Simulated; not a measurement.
## What a change does: geometry relaxation on MgAl$_{17}$N$_{18}$

System: MgAl$_{17}$N$_{18}$ (defect cell, 36 atoms in the cell, total charge +1).
Method of the first run: DFT PBE, scalar-relativistic, plane waves, PAW, no spin polarisation.

The structure derives from a Materials Project entry. Text and figures count atoms from 1; the logs count them from 0 in places.

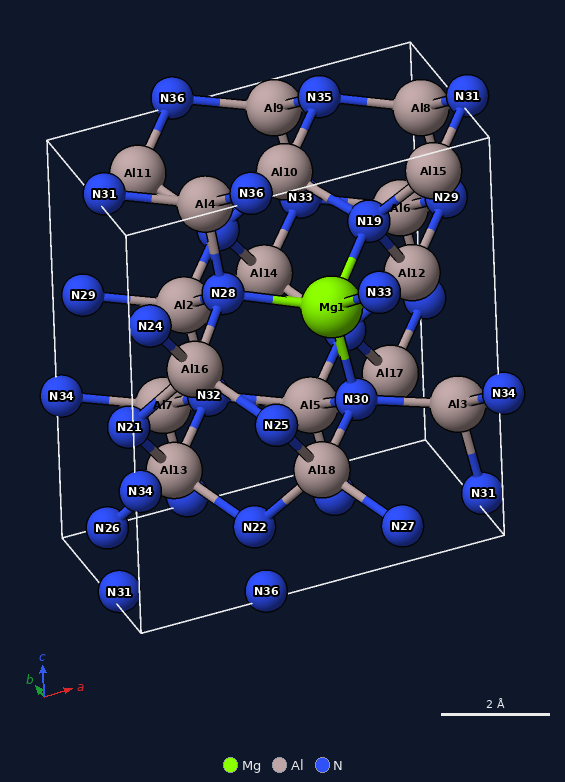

Fig. 1: The structure as given in the input (ball-and-stick view of the cell of the calculation, seen slightly off an axis; atoms are numbered from 1 in the order of the input). An atom can appear more than once, as a periodic image.

Input, the first run:
```yaml
crystal:
  lattice:
    - [4.6953126304, -2.7108400111, 5.0180433216]
    - [0.0, 5.4216800222, 5.0180433216]
    - [-4.6953126304, -2.7108400111, 5.0180433216]
  atoms:
    - { symbol: Mg, position: [0.6093046609, 0.2736889804, 0.6048391513] }
    - { symbol: Al, position: [0.2763118477, 0.611235298, 0.6108813359] }
    - { symbol: Al, position: [0.9439878844, 0.2774974726, 0.2769125804] }
    - { symbol: Al, position: [0.2762577372, 0.2774665637, 0.9447121939] }
    - { symbol: Al, position: [0.6103222804, 0.6111671868, 0.2768994548] }
    - { symbol: Al, position: [0.9440508066, 0.943480022, 0.6108865433] }
    - { symbol: Al, position: [0.27767303, 0.944853674, 0.2782776416] }
    - { symbol: Al, position: [0.9424630777, 0.6096545152, 0.9431109151] }
    - { symbol: Al, position: [0.6102949381, 0.9434271559, 0.9446951006] }
    - { symbol: Al, position: [0.55310524, 0.5573077202, 0.8907610949] }
    - { symbol: Al, position: [0.2211191956, 0.8883002686, 0.8891000261] }
    - { symbol: Al, position: [0.8901015723, 0.5572821279, 0.553728751] }
    - { symbol: Al, position: [0.2211364889, 0.5556679879, 0.2217544671] }
    - { symbol: Al, position: [0.5555020862, 0.8871585064, 0.556142961] }
    - { symbol: Al, position: [0.8901239434, 0.2202918692, 0.8907580035] }
    - { symbol: Al, position: [0.2199725166, 0.2226796927, 0.5561332475] }
    - { symbol: Al, position: [0.8884864838, 0.8883181417, 0.2217541286] }
    - { symbol: Al, position: [0.555549218, 0.2227339878, 0.2206551635] }
    - { symbol: "N", position: [0.7486438237, 0.4152773564, 0.7519286312] }
    - { symbol: "N", position: [0.4032182663, 0.7379204105, 0.738559918] }
    - { symbol: "N", position: [0.0707537091, 0.4051214193, 0.4038545708] }
    - { symbol: "N", position: [0.4032285098, 0.4051117308, 0.0713818304] }
    - { symbol: "N", position: [0.7379363485, 0.7379337377, 0.4038541638] }
    - { symbol: "N", position: [0.070733046, 0.070403428, 0.738560318] }
    - { symbol: "N", position: [0.4052914763, 0.0724732024, 0.4059143404] }
    - { symbol: "N", position: [0.070355098, 0.7375358224, 0.0709782698] }
    - { symbol: "N", position: [0.7379266756, 0.070413024, 0.0713799197] }
    - { symbol: "N", position: [0.331281602, 0.3533692499, 0.6882617759] }
    - { symbol: "N", position: [0.0167717461, 0.683944681, 0.6823466921] }
    - { symbol: "N", position: [0.683604732, 0.3567709787, 0.3341709381] }
    - { symbol: "N", position: [0.0167758752, 0.3489063587, 0.0174087853] }
    - { symbol: "N", position: [0.3485769422, 0.6831056139, 0.3491769926] }
    - { symbol: "N", position: [0.6846519737, -0.0001476916, 0.6884391081] }
    - { symbol: "N", position: [0.0159266753, 0.0157574781, 0.3491812638] }
    - { symbol: "N", position: [0.6817213034, 0.6839577194, 0.017414199] }
    - { symbol: "N", position: [0.3485616695, 0.0157383797, 0.0165308371] }
  host:
    lattice:
      - [3.1302084203, 0.0, 0.0]
      - [-1.5651042101, 2.7108400111, 0.0]
      - [0.0, 0.0, 5.0180433216]
    atoms:
      - { symbol: Al, position: [0.6666666667, 0.3333333333, 0.4992342258] }
      - { symbol: Al, position: [0.3333333333, 0.6666666667, 0.9992342258] }
      - { symbol: "N", position: [0.6666666667, 0.3333333333, 0.8807657742] }
      - { symbol: "N", position: [0.3333333333, 0.6666666667, 0.3807657742] }
total_charge: 1
basis:
  ecutwfc: 420
  xc_grid: 2
kpoints:
  mp_grid: { grid: [2, 2, 2], shift: [0.5, 0.5, 0.5] }
hamiltonian:
  xc: pbe
scf:
  occupations: { method: gaussian, width: 0.01 }
output:
  forces: true
  stress: false
  eigenvalues: true
  charged_corrections:
    defect_position: [0.61085585, 0.27752252, 0.61085585]
    epsilon: [[8.2944, 0.0, 0.0], [0.0, 8.2944, 0.0], [0.0, 0.0, 9.8365]]
  write_density: true
  write_potential: true
  elf: true
  volumetric_format: npy
relax:
  adjacent_minimum: "off"
  f_tol: 0.025
  max_steps: 45
```

Command:
```bash
dft run input.yaml --threads 4 --pin off --max-ram 10240MiB --backend cpu --events-out ev --progress --plain --runs-dir out
```

Hardware: 4 threads of Oxide Virtual Turin-like (Zen 5), 32 GiB of memory available, shared host.

Output, shortened to warnings, some set-up lines, iterations and results (the first run):
```
Basis set: ecut = 420 eV, 7511 PW (Γ), exchange–correlation on 100×100×100 points (8 copies of the dense FFT grid, shifted against one another)
Symmetry: 1 space group operations
k-points: 4 of 8 (time reversal used)
Initial density: superposition of atomic densities (neutral atoms scaled as one to the charged cell's electrons: chi_scale 0, normalization atom), corrected by the library's trained network
[...]
SCF iter   1: F=—  HF=-18026.593682 eV  |F-HF|=—  |Δ(HF+E_count)|=         —  Δρ=2.08e-2  dr2=2.63e0  ethr=1.77e-3  ⟨swp⟩=6.0  Hψ=1842  notcnv=0  defer=101
SCF iter   2: F=—  HF=-18026.265009 eV  |F-HF|=—  |Δ(HF+E_count)|=   3.29e-1  Δρ=7.26e-3  dr2=3.44e-1  ethr=1.75e-3  ⟨swp⟩=1.8  Hψ=515  notcnv=0  defer=110
SCF iter   3: F=—  HF=-18026.228040 eV  |F-HF|=—  |Δ(HF+E_count)|=   3.70e-2  Δρ=4.55e-3  dr2=5.42e-2  ethr=2.29e-4  ⟨swp⟩=2.0  Hψ=367  notcnv=0  defer=110
SCF iter   4: F=—  HF=-18026.221936 eV  |F-HF|=—  |Δ(HF+E_count)|=   6.10e-3  Δρ=2.10e-3  dr2=2.00e-2  ethr=3.61e-5  ⟨swp⟩=1.5  Hψ=343  notcnv=0  defer=110
SCF iter   5: F=—  HF=-18026.220850 eV  |F-HF|=—  |Δ(HF+E_count)|=   1.09e-3  Δρ=1.63e-3  dr2=1.26e-2  ethr=1.33e-5  ⟨swp⟩=1.8  Hψ=344  notcnv=0  defer=110
[... 35 lines ...]
SCF iter   8: F=—  HF=-18026.269415 eV  |F-HF|=—  |Δ(HF+E_count)|=   8.36e-8  Δρ=6.28e-6  dr2=2.12e-7  ethr=1.70e-9  ⟨swp⟩=1.0  Hψ=334  notcnv=0  defer=110
SCF iter   9: F=—  HF=-18026.269415 eV  |F-HF|=—  |Δ(HF+E_count)|=   1.92e-9  Δρ=4.08e-6  dr2=1.04e-7  ethr=6.67e-11  ⟨swp⟩=14.2  Hψ=2714  notcnv=0
SCF iter  10: F=-18026.269415 eV  HF=-18026.269415 eV  |F-HF|=3.95e-9  |Δ(HF+E_count)|=   5.37e-9  Δρ=7.75e-7  dr2=4.98e-9  ethr=6.67e-11  ⟨swp⟩=6.0  Hψ=1955  notcnv=0
SCF 4 converged in 10 iterations: F = -18026.269415 eV  dr2 = 4.98e-9
relax step   4: F+E_penalty+E_count = -18026.26941485 eV  Δ(F+E_penalty+E_count) = -3.217e-4 eV  max|allowed force component| = 4.946e-3 eV/Å  Δτ_max = 0.0051 Å  (10 SCF …
SCF converged after 10 iterations
Free energy (F): -18026.269415 eV
Harris-Foulkes:  -18026.269415 eV  (|F-HF|=3.95e-9)
Internal energy: -18026.266080 eV  (E = F + TS)
E sigma→0 (E₀):  -18026.267748 eV
Entropy (-TS):   -0.003334 eV (-0.093 meV/atom)
Fermi energy:    6.749899 eV
--- Per-component energies (eV) ---
  E_band       = -85.891555
  E_kinetic    = 2892.084086
  E_local      = -5827.120810  (includes V_loc(G=0)·N_el)
  E_nonlocal   = 1081.394474
  E_hartree    = 2068.754299
  E_xc         = -1807.699846
  E_vxc        = -1932.644935  (∫ρ·V_xc dr)
  E_paw        = -10533.335752  (= ΣΔE_a)
  E_vpaw       = -437.114833  (= ΣTr[D̂ρ^β])
  E_aug_tail   = 0.001734  (compensation charges beyond the density's cutoff)
  E_ewald      = -5900.344265
  E_smearing   = -0.003334  (= −TS)
  E_closure    = -0.000000  (closes the sum)
  E_deformation_potential = 16.836528  (in the stress; not in F)
  Σ components = -18026.269415   (vs F -18026.269415, Δ=0.00e0)
--- Forces (eV/Å), atoms counted from 1 ---
  atom   1  Mg    -0.00494596     0.00105635     0.00035826
  atom   2  Al    -0.00383196    -0.00223684    -0.00455436
  atom   3  Al     0.00299589     0.00294371    -0.00194252
  atom   4  Al     0.00159609     0.00161575    -0.00355281
  atom   5  Al    -0.00067980     0.00248352     0.00121949
  atom   6  Al    -0.00288917    -0.00409730    -0.00358621
  atom   7  Al     0.00236715    -0.00072253    -0.00446833
  atom   8  Al     0.00027881     0.00029097    -0.00162144
  atom   9  Al    -0.00215524     0.00013175    -0.00115440
  atom  10  Al    -0.00189842     0.00148120    -0.00178777
  atom  11  Al    -0.00166988    -0.00142565     0.00202443
  atom  12  Al    -0.00127165    -0.00180233     0.00022679
  atom  13  Al     0.00034878     0.00198367     0.00160474
  atom  14  Al     0.00263833    -0.00069095     0.00032915
  atom  15  Al     0.00171230    -0.00036916    -0.00018447
  atom  16  Al     0.00029493     0.00068164     0.00176733
  atom  17  Al     0.00016982     0.00013011    -0.00076096
  atom  18  Al     0.00252165    -0.00083692    -0.00292679
  atom  19  N     -0.00123994     0.00208605    -0.00077913
  atom  20  N      0.00076862     0.00140509     0.00218338
  atom  21  N      0.00131664     0.00045223    -0.00179586
  atom  22  N     -0.00118280    -0.00132952     0.00312036
  atom  23  N      0.00075861     0.00002461    -0.00019031
  atom  24  N      0.00126660    -0.00111723    -0.00062517
  atom  25  N     -0.00171719     0.00073747    -0.00410960
  atom  26  N     -0.00090626     0.00060958    -0.00088236
  atom  27  N     -0.00013885    -0.00063453     0.00083417
  atom  28  N      0.00237022    -0.00058506     0.00386505
  atom  29  N      0.00121308     0.00124986     0.00251528
[...]
```

The input of the second run differs as follows (lines with − go, lines with + come):
```diff
-total_charge: 1
+total_charge: -1
```

Predict how the results change.

The total energies belong to different systems, so their difference says nothing on which is more stable or more accurate. A gap of 5.00 eV opens on the mesh, where the first run has none. A charged cell is computed with a uniform neutralising background, so its energy and pressure depend on the cell and aren't those of a real crystal. The SCF takes 21 iterations over all geometry steps against 37.

Output, shortened to warnings, some set-up lines, iterations and results (the second run):
```
Basis set: ecut = 420 eV, 7511 PW (Γ), exchange–correlation on 100×100×100 points (8 copies of the dense FFT grid, shifted against one another)
Symmetry: 1 space group operations
k-points: 4 of 8 (time reversal used)
Initial density: superposition of atomic densities (neutral atoms scaled as one to the charged cell's electrons: chi_scale 0, normalization atom), corrected by the library's trained network
[...]
SCF iter   1: F=—  HF=-18012.530489 eV  |F-HF|=—  |Δ(HF+E_count)|=         —  Δρ=8.70e-3  dr2=2.92e-1  ethr=1.77e-3  ⟨swp⟩=6.0  Hψ=1984  notcnv=0  defer=64
SCF iter   2: F=—  HF=-18012.438207 eV  |F-HF|=—  |Δ(HF+E_count)|=   9.23e-2  Δρ=2.26e-3  dr2=2.25e-2  ethr=1.92e-4  ⟨swp⟩=2.8  Hψ=809  notcnv=0  defer=114
SCF iter   3: F=—  HF=-18012.432425 eV  |F-HF|=—  |Δ(HF+E_count)|=   5.78e-3  Δρ=9.61e-4  dr2=4.78e-3  ethr=1.48e-5  ⟨swp⟩=2.0  Hψ=668  notcnv=0  defer=114
SCF iter   4: F=—  HF=-18012.431095 eV  |F-HF|=—  |Δ(HF+E_count)|=   1.33e-3  Δρ=2.06e-4  dr2=1.61e-4  ethr=3.15e-6  ⟨swp⟩=2.0  Hψ=668  notcnv=0  defer=114
SCF iter   5: F=—  HF=-18012.431084 eV  |F-HF|=—  |Δ(HF+E_count)|=   1.14e-5  Δρ=1.06e-4  dr2=4.02e-5  ethr=1.06e-7  ⟨swp⟩=2.0  Hψ=638  notcnv=0  defer=114
[... 19 lines ...]
SCF iter   3: F=—  HF=-18012.558450 eV  |F-HF|=—  |Δ(HF+E_count)|=   5.96e-5  Δρ=3.66e-5  dr2=5.29e-6  ethr=2.33e-8  ⟨swp⟩=2.0  Hψ=634  notcnv=0  defer=114
SCF iter   4: F=—  HF=-18012.558449 eV  |F-HF|=—  |Δ(HF+E_count)|=   1.06e-6  Δρ=9.01e-6  dr2=2.07e-7  ethr=3.48e-9  ⟨swp⟩=2.0  Hψ=634  notcnv=0  defer=114
SCF iter   5: F=-18012.558449 eV  HF=-18012.558449 eV  |F-HF|=1.25e-8  |Δ(HF+E_count)|=   2.98e-8  Δρ=2.24e-6  dr2=1.85e-8  ethr=6.58e-11  ⟨swp⟩=13.8  Hψ=2985  notcnv=0
SCF 4 converged in 5 iterations: F = -18012.558449 eV  dr2 = 1.85e-8
relax step   4: F+E_penalty+E_count = -18012.55844898 eV  Δ(F+E_penalty+E_count) = -1.995e-4 eV  max|allowed force component| = 7.256e-3 eV/Å  Δτ_max = 0.0035 Å  (5 SCF …
SCF converged after 5 iterations
Free energy (F): -18012.558449 eV
Harris-Foulkes:  -18012.558449 eV  (|F-HF|=1.25e-8)
Internal energy: -18012.558449 eV  (E = F + TS)
E sigma→0 (E₀):  -18012.558449 eV
Fermi energy:    9.479097 eV
--- Per-component energies (eV) ---
  E_band       = -60.652561
  E_kinetic    = 2928.298585
  E_local      = -5861.494438  (includes V_loc(G=0)·N_el)
  E_nonlocal   = 1084.175735
  E_hartree    = 2094.999596
  E_xc         = -1829.987930
  E_vxc        = -1961.754308  (∫ρ·V_xc dr)
  E_paw        = -10536.295716  (= ΣΔE_a)
  E_vpaw       = -439.877960  (= ΣTr[D̂ρ^β])
  E_aug_tail   = 0.001756  (compensation charges beyond the density's cutoff)
  E_ewald      = -5892.256038
  E_smearing   = -0.000000  (= −TS)
  E_closure    = 0.000000  (closes the sum)
  E_deformation_potential = -16.836528  (in the stress; not in F)
  Σ components = -18012.558449   (vs F -18012.558449, Δ=0.00e0)
--- Forces (eV/Å), atoms counted from 1 ---
  atom   1  Mg    -0.00015154     0.00006509     0.00104181
  atom   2  Al    -0.00138902    -0.00141255     0.00150988
  atom   3  Al    -0.00073051     0.00211758     0.00139629
  atom   4  Al     0.00052943     0.00197617     0.00149282
  atom   5  Al     0.00161713    -0.00158872     0.00140235
  atom   6  Al    -0.00194913    -0.00050561     0.00144006
  atom   7  Al     0.00009413    -0.00005881     0.00052406
  atom   8  Al     0.00015911     0.00000271    -0.00039808
  atom   9  Al     0.00211518    -0.00052442     0.00131517
  atom  10  Al     0.00143235    -0.00075367    -0.00423760
  atom  11  Al     0.00067917     0.00043244    -0.00047665
  atom  12  Al    -0.00125012    -0.00078630    -0.00433423
  atom  13  Al     0.00005026    -0.00073837    -0.00046476
  atom  14  Al     0.00015254    -0.00080396     0.00077000
  atom  15  Al     0.00003422     0.00154139    -0.00424184
  atom  16  Al    -0.00059228     0.00043734     0.00065503
  atom  17  Al    -0.00061788     0.00027750    -0.00032196
  atom  18  Al     0.00078556     0.00021225     0.00091384
  atom  19  N     -0.00013189     0.00006198     0.00725598
  atom  20  N     -0.00005471     0.00061190     0.00170121
  atom  21  N      0.00047280    -0.00056937     0.00198517
  atom  22  N     -0.00074055    -0.00028193     0.00172326
  atom  23  N     -0.00023309     0.00074695     0.00189017
  atom  24  N      0.00069098    -0.00033898     0.00183662
  atom  25  N     -0.00031281     0.00007725    -0.00131537
  atom  26  N      0.00020267     0.00004545    -0.00007350
  atom  27  N     -0.00083112    -0.00019530     0.00191918
  atom  28  N      0.00144565    -0.00090591    -0.00460951
  atom  29  N      0.00241765     0.00125276     0.00080351
[...]
```

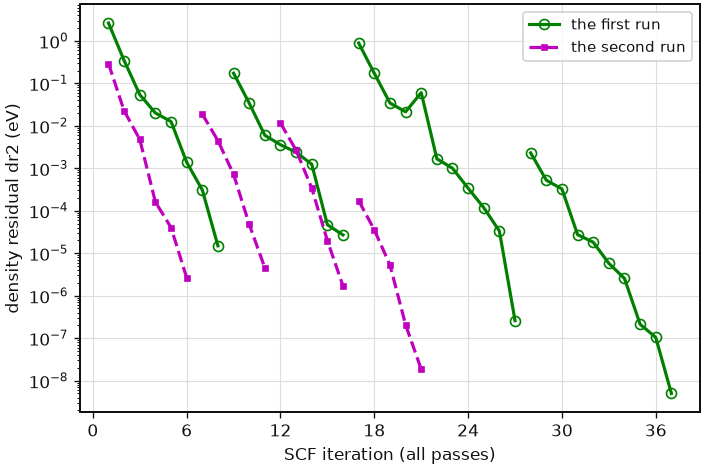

Fig. 2: Convergence of the two runs: density residual dr2 against the SCF iteration. A break in a curve parts two SCF passes. The first run takes 37 iterations in all, and the second run takes 21.

The two runs side by side:

| quantity | the first run | the second run |
| --- | --- | --- |
| outcome | converged | converged |
| free energy per atom (eV) | −500.7297 | −500.3488 |
| gap on the mesh (eV) | 0.00 | 5.00 |
| largest force (eV/Å) | 0.006 | 0.007 |
| SCF iterations | 37 | 21 |
| irreducible k-points | 4 | 4 |
| wall time (shared host) | 23 s | 21 s |

For both runs: The cell is charged and computed with a neutralising background, so its energy and pressure depend on the cell and aren't those of a real crystal.
